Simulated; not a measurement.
A periodic structure is given below.

```cif
data_structure
_symmetry_space_group_name_H-M 'P 63 m c'
_symmetry_Int_Tables_number 186
_cell_length_a 4.6911
_cell_length_b 4.6911
_cell_length_c 7.5963
_cell_angle_alpha 90.000
_cell_angle_beta 90.000
_cell_angle_gamma 120.000
_cell_volume 144.77
loop_
_atom_site_label
_atom_site_type_symbol
_atom_site_symmetry_multiplicity
_atom_site_Wyckoff_symbol
_atom_site_fract_x
_atom_site_fract_y
_atom_site_fract_z
_atom_site_occupancy
Cd1 Cd 2 b 0.33333 0.66667 0.99907 1
Te1 Te 2 b 0.33333 0.66667 0.37593 1
```

### Describe what this structure looks like.

The solid is CdTe. Symmetry: P6_3mc (No. 186), primitive hexagonal lattice. The prototype is wurtzite. Atoms per cell: 4 (2 Cd, 2 Te). Each Cd has four Te in a tetrahedral arrangement at 2.86 Å. Te is coordinated by four Cd in a tetrahedral arrangement at 2.86 Å. The bonds build a three-dimensional framework.

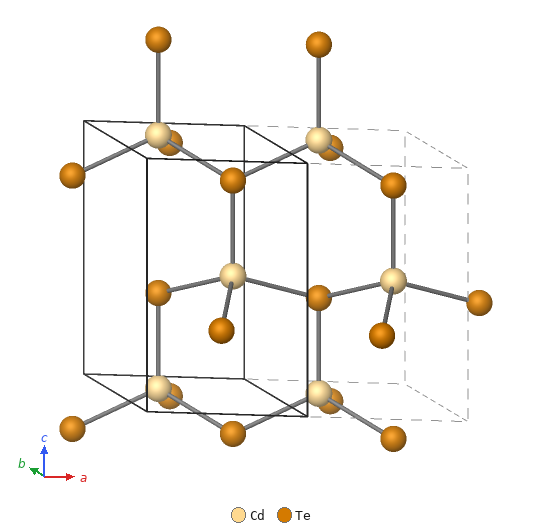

An orthographic ball-and-stick view of the structure, slightly off an axis. The solid frame is a single conventional unit cell within a 2×1×1 block. A few atoms beyond the faces are included.

The structure was taken from a structure listed in the Materials Project. The cell was then strained or its atoms displaced on purpose. It was run through an electronic-structure code as a DFT input.

The PBE single point behind this (4 atoms in its input) needed 5.1 s of wall time on 4 threads of Arm Neoverse V1, with a peak memory of 0.47 GiB. Launch command: `dft run input.yaml --threads 4 --pin off --max-ram 4608MiB --backend cpu --events-out ev --progress --plain --runs-dir out`. The host was shared, and the program was a development build.
